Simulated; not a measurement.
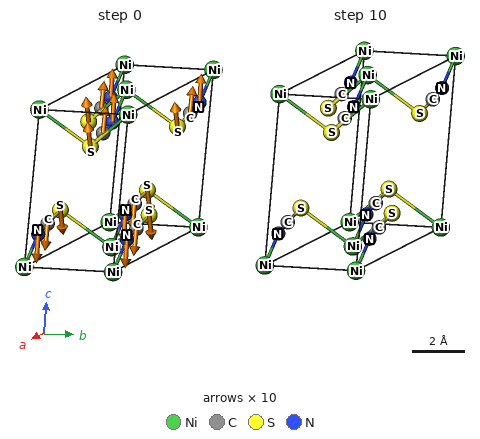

The structure of solid NiC₂S₂N₂ (built on the database type) (coarse preliminary run) before (left) and after (right) a relaxation, at one scale. The orange arrows give the displacements (the part carried along by the change of the cell is left out), magnified 10 times.

A ball-and-stick model of the conventional cell (2 times the calculation's cell), seen slightly off an axis. Lengths and directions refer to the drawn axes.

Case: structure reported for this formula (C2/m, No. 12).

Method: DFT PBE, scalar-relativistic, plane waves, PAW.

The input:
```yaml
crystal:
  lattice:
    - [5.2535, -1.80944, 0.0]
    - [5.2535, 1.80944, 0.0]
    - [-1.85403, 0.0, 5.87701]
  atoms:
    - { symbol: Ni, position: [0.0, 0.0, 0.0], spin: 1.45 }
    - { symbol: C, position: [0.7633, 0.7633, 0.2086] }
    - { symbol: C, position: [0.2367, 0.2367, 0.7914] }
    - { symbol: S, position: [0.6222, 0.6222, 0.2543] }
    - { symbol: S, position: [0.3778, 0.3778, 0.7457] }
    - { symbol: "N", position: [0.8675, 0.8675, 0.1699] }
    - { symbol: "N", position: [0.1325, 0.1325, 0.8301] }
basis:
  ecutwfc: 420
kpoints:
  mp_grid: { grid: [6, 6, 4] }
hamiltonian:
  xc: pbe
scf:
  occupations: { method: gaussian, width: 0.1 }
  lower_state_search: "off"
output:
  forces: true
  stress: true
  eigenvalues: true
  populations: true
magnetization:
  spin_polarized: true
relax:
  adjacent_minimum: "off"
  f_tol: 0.04
  max_steps: 70
  cell: { stress_tol: 0.4 }
```

Launched with:
```bash
dft run input.yaml --threads 1 --pin off --max-ram 2560MiB --backend cpu --events-out ev --progress --plain --runs-dir out
```

Summarise the run.

Answer. The largest moves relative to the cell, 0.11 Å, are those of N6 and N7. N6 goes along −c. By element the largest moves are N 0.11 Å, S 0.11 Å, C 0.11 Å. Ni stays in place. The volume changes by +12.0 %, with a 10.507 → 10.448 Å (−0.6 %), b 3.619 → 3.720 Å (+2.8 %), c 6.163 → 6.683 Å (+8.4 %), β 107.5° → 105.5°. Among the contacts that change: C2–S4 1.590 → 1.651 Å, Ni1–S4 2.484 → 2.536 Å, Ni1–N6 1.978 → 1.934 Å, C2–N6 1.189 → 1.174 Å. The space group stays C2/m (No. 12). After 8 accepted moves (10 points after the start) the energy has fallen by 0.216 eV per cell of the calculation. Largest force component: 3.2 eV/Å at the start, 0.012 eV/Å at the end. Pressure: 2.57 GPa at the start and 0.05 GPa at the end. The SCF was repeated twice at an unchanged geometry on a basis and grid sized afresh for the cell, which shifted the energy by 25.7 meV per cell of the calculation at most.

Limits of the set-up: without a dispersion correction the spacing of layers or molecules that only dispersion holds together is unreliable.

A run of the PBE cell relaxation behind this (7 atoms in its input) took 4.5 min of wall time on one thread of Arm Neoverse V1, with a peak memory of 0.62 GiB. The host was shared, and the program was a development build.
